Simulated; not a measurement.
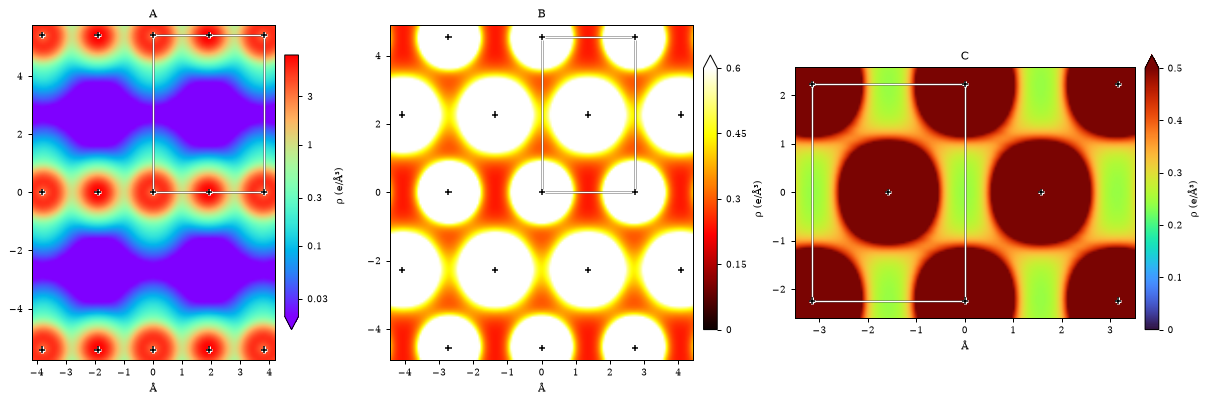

The valence electron density of 3 systems, each on a plane through atoms (crosses mark nuclei in the plane).

Level of theory: DFT PBE, scalar-relativistic, plane waves, PAW.

System 1: WO3, the (011) plane of the conventional cell. Space group Pm-3m; a structure from a database of computed crystals, not necessarily the ambient phase.

System 2: Mo, the (011̄) plane of the conventional cell. Space group Im-3m; computed without spin polarisation.

```
Mo
1.0
     3.16044    0.00000    0.00000
     0.00000    3.16044    0.00000
     0.00000    0.00000    3.16044
Mo
2
Direct
  0.00000 0.00000 0.00000
  0.50000 0.50000 0.50000
```

System 3: MnIr, the (101̄) plane of the conventional cell. Space group P4/mmm; computed pressure about −2 GPa in this cell; spin-polarised.

> Match each panel to its system.

Panel A is system 1, WO3: the plane holds W and O. W–O (1.91 Å): the density is about 1.1 e/Å³ at the midpoint. Panel B is system 3, MnIr: the plane holds Mn and Ir. Mn–Ir (2.65 Å): ρ is about 0.39 e/Å³ halfway. Panel C is system 2, Mo: the plane holds Mo. Mo–Mo (2.74 Å): the density is about 0.37 e/Å³ at the midpoint.

Wall times: PBE cell relaxation (2 runs), 3.3 to 14 s each on 1 to 4 threads; PBE single point (2 atoms), 26 s on one thread. They ran on various Arm Neoverse and Intel Xeon processors. The times give a sense of scale, and aren't a controlled comparison. The hosts were shared with other jobs. The program was a development build.
